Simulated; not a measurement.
System: Al₂O₃, space group R-3 (No. 148).

Input file:
```
crystal:
  lattice:
    - [2.4071947199, 1.3897945195, 4.4816301001]
    - [-2.4071947199, 1.3897945195, 4.4816301001]
    - [0.0, -2.7795890391, 4.4816301001]
  atoms:
    - { symbol: Al, position: [0.0, 0.0, 0.0] }
    - { symbol: Al, position: [0.5, 0.5, 0.5] }
    - { symbol: Al, position: [0.6932717643, 0.6932717643, 0.6932717643] }
    - { symbol: Al, position: [0.3067282357, 0.3067282357, 0.3067282357] }
    - { symbol: O, position: [0.3957470041, 0.1083699031, 0.7208046346] }
    - { symbol: O, position: [0.8916300969, 0.2791953654, 0.6042529959] }
    - { symbol: O, position: [0.2791953654, 0.6042529959, 0.8916300969] }
    - { symbol: O, position: [0.7208046346, 0.3957470041, 0.1083699031] }
    - { symbol: O, position: [0.1083699031, 0.7208046346, 0.3957470041] }
    - { symbol: O, position: [0.6042529959, 0.8916300969, 0.2791953654] }
kpoints:
  mp_grid: { grid: [6, 6, 6] }
hamiltonian:
  xc: pbesol
scf:
  occupations: { method: fixed }
phonons:
  method: dfpt
  dielectric: true
  qpoints: [[0, 0, 0]]
  rigid_motions: translations
```

Command:
```bash
dft run input.yaml --threads 4 --pin off --max-ram 6451MiB --backend cpu --events-out ev --progress --plain --runs-dir out
```

Method: perturbation theory at the zone centre of a relaxed insulator, optical modes (intensities summed over a level), dielectric tensors and Born charges, a negative frequency is imaginary, spin-unpolarised plane waves. Level: PBEsol.

- periodic directions: 3
- potentials: PAW
- wave cutoff: 420 eV
- k mesh: 6×6×6

Describe the result: the infrared spectrum of the zone-centre phonons.

The strongest infrared line is at 562.3 cm⁻¹, followed by 437.2 (53 % of it), 509.2 (45 % of it) and 372.5 (31 % of it).

```
frequency (cm⁻¹)  degeneracy  infrared ((debye/Å)²/amu)
           275.5           1                       2.12
           321.8           1                          0
           321.9           2                       5.41
           372.5           2                       21.2
           373.3           2                          0
           437.2           1                       36.1
           455.5           2                          0
           509.2           2                       30.4
           513.5           2                          0
           520.5           1                          0
           525.2           1                       4.03
           562.3           2                       67.6
           585.3           1                          0
           622.9           1                      0.017
           676.2           2                          0
           689.0           2                       4.46
           706.6           1                       12.1
           724.7           1                          0
```

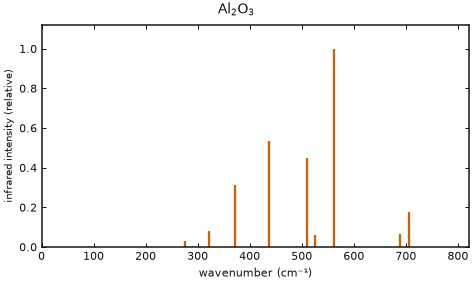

The spectrum is scaled to its strongest line. These are zero-field (TO) frequencies; inactive modes don't show.

Time and hardware: the PBEsol phonon run behind this took 1.8 min of wall time on 4 threads of Arm Neoverse V2, with a peak memory of 1.5 GiB. The host was shared, and the program was a development build.
